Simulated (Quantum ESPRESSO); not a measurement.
CoSi2: single-point calculation (part 1 of 2)

- system: CoSi2 (Fm-3m, 3 atoms in the cell)
- method: Kohn-Sham DFT of a periodic cell, LDA, GBRV 1.5 LDA, spin-polarised (Quantum ESPRESSO 7.5)

The structure derives from an entry of the Crystallography Open Database. The volume is scaled by 1.02.

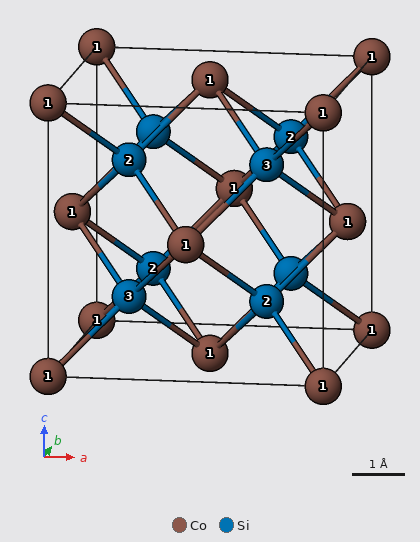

Fig. 1: The structure as given in the input (ball-and-stick view of the cell 4 times as large as that of the calculation, set on its symmetry axes, seen slightly off an axis; atoms are numbered from 1 in the order of the input). Near neighbours in the crystal (not all of them lie inside the picture): Co has 8 Si at 2.33 Å; Si has 4 Co at 2.33 Å.

Summary

| quantity | value |
| --- | --- |
| outcome | converged |
| space group (tolerance 0.01 Å) | Fm-3m (225) |
| electrons treated | 25 |
| free energy | −4322.9502 eV |
| Fermi energy | 12.176 eV |
| gap on the k-point mesh | none (metallic) |
| net moment of the cell | 0.00 μB |
| integrated absolute moment | 0.00 μB |
| pressure | −11.55 GPa |
| largest force (length of the vector) | under 0.001 eV/Å |
| hardware | 2 threads of Intel Xeon (Sapphire Rapids), 32 GiB of memory available, shared host |
| wall time | 43 s (CPU time 86 s) |
| peak memory | 0.34 GiB |

Remarks

The cell is under a tension of 11.6 GPa at this level, so it is not at its volume of zero pressure.

The input
```
&CONTROL
  calculation = 'scf'
  prefix = 'pwscf'
  outdir = './tmp'
  pseudo_dir = './pseudo'
  tprnfor = .true.
  tstress = .true.
  disk_io = 'nowf'
/
&SYSTEM
  ibrav = 0
  nat = 3
  ntyp = 2
  ecutwfc = 56
  ecutrho = 448
  nbnd = 22
  occupations = 'smearing'
  smearing = 'fd'
  degauss = 0.00367493
  nspin = 2
  starting_magnetization(1) = 0.1176
  starting_magnetization(2) = 0
/
&ELECTRONS
  conv_thr = 6d-10
  electron_maxstep = 120
  mixing_beta = 0.3
/
ATOMIC_SPECIES
Co    58.9332 co_lda_v1.2.uspp.F.UPF
Si    28.0850 si_lda_v1.uspp.F.UPF
CELL_PARAMETERS angstrom
   0.0000000000    2.6957356162    2.6957356162
   2.6957356162    0.0000000000    2.6957356162
   2.6957356162    2.6957356162    0.0000000000
ATOMIC_POSITIONS crystal
Co     0.0000000000    0.0000000000    0.0000000000
Si     0.7500000000    0.7500000000    0.7500000000
Si     0.2500000000    0.2500000000    0.2500000000
K_POINTS automatic
9 9 9 0 0 0
```

Launch command:
```bash
OMP_NUM_THREADS=1 mpirun -n 2 pw.x -nk 2 -in pw.in > pw.out
```

What the program printed
```
This program is part of the open-source Quantum ESPRESSO suite
     for quantum simulation of materials; please cite
         "P. Giannozzi et al., J. Phys.:Condens. Matter 21 395502 (2009);
         "P. Giannozzi et al., J. Phys.:Condens. Matter 29 465901 (2017);
         "P. Giannozzi et al., J. Chem. Phys. 152 154105 (2020);
          URL
     in publications or presentations arising from this work. More details at

     Message from routine setup:
     using ibrav=0 with symmetry is DISCOURAGED, use correct ibrav instead

     K-points division:     npool     =       2
     Subspace diagonalization in iterative solution of the eigenvalue problem:
     a serial algorithm will be used

     G-vector sticks info
     --------------------
     sticks:   dense  smooth     PW     G-vecs:    dense   smooth      PW
     Sum        1615     805    253                42255    15065    2565

     Using Slab Decomposition

     bravais-lattice index     =            0
     lattice parameter (alat)  =       7.2043  a.u.
     unit-cell volume          =     264.3982 (a.u.)^3
     number of atoms/cell      =            3
     number of atomic types    =            2
     number of electrons       =        25.00
     number of Kohn-Sham states=           22
     kinetic-energy cutoff     =      56.0000  Ry
     charge density cutoff     =     448.0000  Ry
     scf convergence threshold =      6.0E-10
     mixing beta               =       0.3000
     number of iterations used =            8  plain     mixing
     Exchange-correlation= SLA  PZ   NOGX NOGC
                           (   1   1   0   0   0   0   0)

     celldm(1)=   7.204290  celldm(2)=   0.000000  celldm(3)=   0.000000
     celldm(4)=   0.000000  celldm(5)=   0.000000  celldm(6)=   0.000000

     crystal axes: (cart. coord. in units of alat)
               a(1) = (   0.000000   0.707107   0.707107 )
               a(2) = (   0.707107   0.000000   0.707107 )
               a(3) = (   0.707107   0.707107   0.000000 )

     reciprocal axes: (cart. coord. in units 2 pi/alat)
               b(1) = ( -0.707107  0.707107  0.707107 )
               b(2) = (  0.707107 -0.707107  0.707107 )
               b(3) = (  0.707107  0.707107 -0.707107 )

     PseudoPot. # 1 for Co read from file:
     co_lda_v1.2.uspp.F.UPF
     Pseudo is Ultrasoft + core correction, Zval = 17.0
     Generated by new atomic code, or converted to UPF format
     Using radial grid of  863 points,  6 beta functions with:
                l(1) =   0
                l(2) =   0
                l(3) =   1
                l(4) =   1
                l(5) =   2
                l(6) =   2
     Q(r) pseudized with  8 coefficients,  rinner =    1.200   1.200   1.200
                                                       1.200   1.200

     PseudoPot. # 2 for Si read from file:
     si_lda_v1.uspp.F.UPF
     Pseudo is Ultrasoft + core correction, Zval =  4.0
     Generated by new atomic code, or converted to UPF format
     Using radial grid of  899 points,  6 beta functions with:
                l(1) =   0
                l(2) =   0
                l(3) =   1
                l(4) =   1
                l(5) =   2
                l(6) =   2
     Q(r) pseudized with  8 coefficients,  rinner =    0.900   0.900   0.900
                                                       0.900   0.900

     atomic species   valence    mass     pseudopotential
     Co               17.00    58.93320     Co( 1.00)
     Si                4.00    28.08500     Si( 1.00)

     Starting magnetic structure
     atomic species   magnetization
     Co              0.118
     Si              0.000

     48 Sym. Ops., with inversion, found

   Cartesian axes

     site n.     atom                  positions (alat units)
         1        Co     tau(   1) = (   0.0000000   0.0000000   0.0000000  )
         2        Si     tau(   2) = (   1.0606602   1.0606602   1.0606602  )
         3        Si     tau(   3) = (   0.3535534   0.3535534   0.3535534  )

     number of k points=    35  Fermi-Dirac smearing, width (Ry)=  0.0037
                       cart. coord. in units 2pi/alat
        k(    1) = (   0.0000000   0.0000000   0.0000000), wk =   0.0013717
        k(    2) = (   0.0785674   0.0785674  -0.0785674), wk =   0.0109739
        k(    3) = (   0.1571348   0.1571348  -0.1571348), wk =   0.0109739
        k(    4) = (   0.2357023   0.2357023  -0.2357023), wk =   0.0109739
        k(    5) = (   0.3142697   0.3142697  -0.3142697), wk =   0.0109739
        k(    6) = (   0.1571348   0.0000000  -0.0000000), wk =   0.0082305
        k(    7) = (   0.2357023   0.0785674  -0.0785674), wk =   0.0329218
        k(    8) = (   0.3142697   0.1571348  -0.1571348), wk =   0.0329218
        k(    9) = (   0.3928371   0.2357023  -0.2357023), wk =   0.0329218
        k(   10) = (  -0.2357023  -0.3928371   0.3928371), wk =   0.0329218
        k(   11) = (  -0.1571348  -0.3142697   0.3142697), wk =   0.0329218
        k(   12) = (  -0.0785674  -0.2357023   0.2357023), wk =   0.0329218
        k(   13) = (  -0.0000000  -0.1571348   0.1571348), wk =   0.0164609
        k(   14) = (   0.3142697   0.0000000  -0.0000000), wk =   0.0082305
        k(   15) = (   0.3928371   0.0785674  -0.0785674), wk =   0.0329218
        k(   16) = (   0.4714045   0.1571348  -0.1571348), wk =   0.0329218
        k(   17) = (  -0.1571348  -0.4714045   0.4714045), wk =   0.0329218
        k(   18) = (  -0.0785674  -0.3928371   0.3928371), wk =   0.0329218
        k(   19) = (  -0.0000000  -0.3142697   0.3142697), wk =   0.0164609
        k(   20) = (   0.4714045   0.0000000  -0.0000000), wk =   0.0082305
        k(   21) = (   0.5499719   0.0785674  -0.0785674), wk =   0.0329218
        k(   22) = (  -0.0785674  -0.5499719   0.5499719), wk =   0.0329218
        k(   23) = (  -0.0000000  -0.4714045   0.4714045), wk =   0.0164609
        k(   24) = (   0.6285394   0.0000000  -0.0000000), wk =   0.0082305
        k(   25) = (  -0.0000000  -0.6285394   0.6285394), wk =   0.0164609
        k(   26) = (   0.3142697   0.1571348  -0.0000000), wk =   0.0329218
        k(   27) = (   0.3928371   0.2357023  -0.0785674), wk =   0.0658436
        k(   28) = (  -0.2357023  -0.3928371   0.5499719), wk =   0.0658436
        k(   29) = (   0.4714045   0.1571348  -0.0000000), wk =   0.0329218
        k(   30) = (  -0.1571348  -0.4714045   0.6285394), wk =   0.0658436
        k(   31) = (  -0.0785674  -0.3928371   0.5499719), wk =   0.0658436
        k(   32) = (   0.0000000  -0.3142697   0.4714045), wk =   0.0329218
        k(   33) = (  -0.0785674  -0.5499719   0.7071068), wk =   0.0329218
        k(   34) = (  -0.0000000  -0.4714045   0.6285394), wk =   0.0329218
        k(   35) = (  -0.0785674  -0.3928371   0.7071068), wk =   0.0329218

     Dense  grid:    42255 G-vectors     FFT dimensions: (  50,  50,  50)

     Smooth grid:    15065 G-vectors     FFT dimensions: (  36,  36,  36)

     Check: negative core charge=   -0.000010
     Generating pointlists ...
     new r_m :   0.2526 (alat units)  1.8198 (a.u.) for type    1
     new r_m :   0.2526 (alat units)  1.8198 (a.u.) for type    2

     Initial potential from superposition of free atoms

     starting charge      23.9988, renormalised to      25.0000
     Starting wfcs are   21 randomized atomic wfcs +    1 random wfcs

     Self-consistent Calculation

     iteration #  1     ecut=    56.00 Ry     beta= 0.30
     Davidson diagonalization with overlap
     ethr =  1.00E-02,  avg # of iterations =  5.8

     total energy              =    -311.82976331 Ry
     estimated scf accuracy    <      15.68165043 Ry

     total magnetization       =     1.38 Bohr mag/cell
     absolute magnetization    =     1.46 Bohr mag/cell

     iteration #  2     ecut=    56.00 Ry     beta= 0.30
     Davidson diagonalization with overlap
     ethr =  1.00E-02,  avg # of iterations =  3.1

     total energy              =    -317.22847973 Ry
     estimated scf accuracy    <      14.99181947 Ry

     total magnetization       =     0.13 Bohr mag/cell
     absolute magnetization    =     0.15 Bohr mag/cell

     iteration #  3     ecut=    56.00 Ry     beta= 0.30
     Davidson diagonalization with overlap
     ethr =  1.00E-02,  avg # of iterations =  2.0

     total energy              =    -317.77126940 Ry
     estimated scf accuracy    <       2.39243579 Ry

     total magnetization       =     0.19 Bohr mag/cell
     absolute magnetization    =     0.26 Bohr mag/cell

     iteration #  4     ecut=    56.00 Ry     beta= 0.30
     Davidson diagonalization with overlap
     ethr =  9.57E-03,  avg # of iterations =  1.0

     total energy              =    -318.00549531 Ry
     estimated scf accuracy    <       0.81447733 Ry

     total magnetization       =     0.22 Bohr mag/cell
     absolute magnetization    =     0.37 Bohr mag/cell

     iteration #  5     ecut=    56.00 Ry     beta= 0.30
     Davidson diagonalization with overlap
     ethr =  3.26E-03,  avg # of iterations =  2.0

     total energy              =    -317.32781498 Ry
     estimated scf accuracy    <       3.56724329 Ry

     total magnetization       =     0.03 Bohr mag/cell
     absolute magnetization    =     0.14 Bohr mag/cell

     iteration #  6     ecut=    56.00 Ry     beta= 0.30
     Davidson diagonalization with overlap
     ethr =  3.26E-03,  avg # of iterations =  2.0

     total energy              =    -317.75281049 Ry
     estimated scf accuracy    <       0.12274202 Ry

     total magnetization       =     0.12 Bohr mag/cell
     absolute magnetization    =     0.24 Bohr mag/cell

     iteration #  7     ecut=    56.00 Ry     beta= 0.30
     Davidson diagonalization with overlap
     ethr =  4.91E-04,  avg # of iterations =  1.4

     total energy              =    -317.67302994 Ry
     estimated scf accuracy    <       0.13907021 Ry

     total magnetization       =     0.18 Bohr mag/cell
     absolute magnetization    =     0.34 Bohr mag/cell

     iteration #  8     ecut=    56.00 Ry     beta= 0.30
     Davidson diagonalization with overlap
     ethr =  4.91E-04,  avg # of iterations =  2.1

     total energy              =    -317.73500338 Ry
     estimated scf accuracy    <       0.54380398 Ry

     total magnetization       =    -0.01 Bohr mag/cell
     absolute magnetization    =     0.02 Bohr mag/cell

     iteration #  9     ecut=    56.00 Ry     beta= 0.30
     Davidson diagonalization with overlap
     ethr =  4.91E-04,  avg # of iterations =  1.0

     total energy              =    -317.71786249 Ry
     estimated scf accuracy    <       0.15304830 Ry

     total magnetization       =    -0.01 Bohr mag/cell
     absolute magnetization    =     0.01 Bohr mag/cell

     iteration # 10     ecut=    56.00 Ry     beta= 0.30
     Davidson diagonalization with overlap
     ethr =  4.91E-04,  avg # of iterations =  1.2

     total energy              =    -317.73097448 Ry
     estimated scf accuracy    <       0.00092928 Ry

     total magnetization       =    -0.00 Bohr mag/cell
     absolute magnetization    =     0.01 Bohr mag/cell

     iteration # 11     ecut=    56.00 Ry     beta= 0.30
     Davidson diagonalization with overlap
     ethr =  3.72E-06,  avg # of iterations =  4.2

     total energy              =    -317.73110414 Ry
     estimated scf accuracy    <       0.00774456 Ry

     total magnetization       =     0.01 Bohr mag/cell
     absolute magnetization    =     0.03 Bohr mag/cell

     iteration # 12     ecut=    56.00 Ry     beta= 0.30
     Davidson diagonalization with overlap
     ethr =  3.72E-06,  avg # of iterations =  1.0

     total energy              =    -317.73098776 Ry
     estimated scf accuracy    <       0.00230004 Ry

     total magnetization       =     0.01 Bohr mag/cell
     absolute magnetization    =     0.02 Bohr mag/cell

     iteration # 13     ecut=    56.00 Ry     beta= 0.30
     Davidson diagonalization with overlap
     ethr =  3.72E-06,  avg # of iterations =  1.0

     total energy              =    -317.73095412 Ry
     estimated scf accuracy    <       0.00070283 Ry

     total magnetization       =    -0.00 Bohr mag/cell
     absolute magnetization    =     0.00 Bohr mag/cell

     iteration # 14     ecut=    56.00 Ry     beta= 0.30
     Davidson diagonalization with overlap
     ethr =  2.81E-06,  avg # of iterations =  1.0

     total energy              =    -317.73098218 Ry
     estimated scf accuracy    <       0.00006644 Ry

     total magnetization       =    -0.00 Bohr mag/cell
     absolute magnetization    =     0.01 Bohr mag/cell

     iteration # 15     ecut=    56.00 Ry     beta= 0.30
     Davidson diagonalization with overlap
     ethr =  2.66E-07,  avg # of iterations =  1.3

     total energy              =    -317.73098287 Ry
     estimated scf accuracy    <       0.00004516 Ry

     total magnetization       =    -0.00 Bohr mag/cell
     absolute magnetization    =     0.00 Bohr mag/cell

     iteration # 16     ecut=    56.00 Ry     beta= 0.30
     Davidson diagonalization with overlap
     ethr =  1.81E-07,  avg # of iterations =  1.0

     total energy              =    -317.73098337 Ry
     estimated scf accuracy    <       0.00002391 Ry

     total magnetization       =    -0.00 Bohr mag/cell
     absolute magnetization    =     0.00 Bohr mag/cell

     iteration # 17     ecut=    56.00 Ry     beta= 0.30
     Davidson diagonalization with overlap
     ethr =  9.57E-08,  avg # of iterations =  1.0

     total energy              =    -317.73097844 Ry
     estimated scf accuracy    <       0.00002451 Ry

     total magnetization       =    -0.00 Bohr mag/cell
     absolute magnetization    =     0.00 Bohr mag/cell

     iteration # 18     ecut=    56.00 Ry     beta= 0.30
     Davidson diagonalization with overlap
     ethr =  9.57E-08,  avg # of iterations =  1.0

     total energy              =    -317.73098046 Ry
     estimated scf accuracy    <       0.00000019 Ry

     total magnetization       =    -0.00 Bohr mag/cell
     absolute magnetization    =     0.00 Bohr mag/cell

     iteration # 19     ecut=    56.00 Ry     beta= 0.30
     Davidson diagonalization with overlap
     ethr =  7.45E-10,  avg # of iterations =  2.0

     total energy              =    -317.73098047 Ry
     estimated scf accuracy    <       0.00000005 Ry

     total magnetization       =     0.00 Bohr mag/cell
     absolute magnetization    =     0.00 Bohr mag/cell

     iteration # 20     ecut=    56.00 Ry     beta= 0.30
     Davidson diagonalization with overlap
     ethr =  2.01E-10,  avg # of iterations =  1.7

     total energy              =    -317.73098047 Ry
     estimated scf accuracy    <          2.5E-09 Ry

     total magnetization       =    -0.00 Bohr mag/cell
     absolute magnetization    =     0.00 Bohr mag/cell

     iteration # 21     ecut=    56.00 Ry     beta= 0.30
     Davidson diagonalization with overlap
     ethr =  9.90E-12,  avg # of iterations =  3.9

     total energy              =    -317.73098047 Ry
     estimated scf accuracy    <          1.5E-09 Ry

     total magnetization       =    -0.00 Bohr mag/cell
     absolute magnetization    =     0.00 Bohr mag/cell

     iteration # 22     ecut=    56.00 Ry     beta= 0.30
     Davidson diagonalization with overlap
     ethr =  6.02E-12,  avg # of iterations =  1.6

     Magnetic moment per site  (integrated on atomic sphere of radius R)
     atom   1 (R=0.253)  charge= 15.5299  magn=  0.0000
     atom   2 (R=0.253)  charge=  1.7624  magn= -0.0000
     atom   3 (R=0.253)  charge=  1.7624  magn= -0.0000

     End of self-consistent calculation

 ------ SPIN UP ------------

          k = 0.0000 0.0000 0.0000 (  1893 PWs)   bands (ev):

   -81.7532 -45.4897 -45.4897 -45.4897  -0.7385   8.1999   8.1999   8.1999
    10.3527  10.3527  12.6560  15.5706  15.5706  15.5706  15.6429  15.6429
    15.6429  17.7398  17.7398  17.7398  20.4365  20.4365

          k = 0.0786 0.0786-0.0786 (  1874 PWs)   bands (ev):

   -81.7532 -45.4900 -45.4898 -45.4898  -0.5541   7.7345   8.2649   8.2649
    10.3005  10.3005  12.7899  13.8447  14.6208  14.6208  16.5198  16.5198
    17.3687  17.4119  17.4119  17.5892  21.4215  21.4215

          k = 0.1571 0.1571-0.1571 (  1889 PWs)   bands (ev):

   -81.7532 -45.4907 -45.4899 -45.4899  -0.0075   6.5961   8.4302   8.4302
    10.2178  10.2178  11.6644  13.6411  13.6411  14.0772  16.1925  16.1925
    16.7779  18.4404  18.4404  19.1633  23.3910  23.3910

          k = 0.2357 0.2357-0.2357 (  1886 PWs)   bands (ev):

   -81.7531 -45.4915 -45.4900 -45.4900   0.8798   5.1228   8.6024   8.6024
    10.2753  10.2753  10.6099  12.6673  12.6673  14.6147  15.7883  15.7883
    16.3713  20.1316  20.1316  20.6987  25.6317  25.6317

          k = 0.3143 0.3143-0.3143 (  1877 PWs)   bands (ev):

   -81.7531 -45.4921 -45.4901 -45.4901   2.0472   3.5962   8.6869   8.6869
    10.1011  10.5375  10.5375  11.8971  11.8971  14.7528  15.6119  15.6119
    16.3136  21.9559  21.9559  22.4381  25.0270  25.0671

          k = 0.1571 0.0000-0.0000 (  1868 PWs)   bands (ev):

   -81.7532 -45.4900 -45.4898 -45.4898  -0.4927   7.7625   8.2126   8.2126
    10.1225  10.4137  12.9855  13.7442  13.7442  14.6328  16.0688  16.3990
    17.7436  17.7436  18.1043  18.1043  20.4664  22.1413

          k = 0.2357 0.0786-0.0786 (  1882 PWs)   bands (ev):

   -81.7532 -45.4905 -45.4900 -45.4899  -0.0669   6.9769   8.2849   8.3577
     9.8601  10.4452  12.0680  12.9455  13.4063  14.1216  16.1645  16.5082
    17.4940  17.9123  19.2642  19.4610  21.5747  23.6108

          k = 0.3143 0.1571-0.1571 (  1869 PWs)   bands (ev):

   -81.7531 -45.4913 -45.4901 -45.4901   0.7071   5.6911   8.4365   8.5197
     9.6876  10.5088  10.7906  12.2102  12.7558  14.2849  16.4378  16.7341
    17.0377  17.9775  20.8858  21.1722  23.6364  25.5887
```
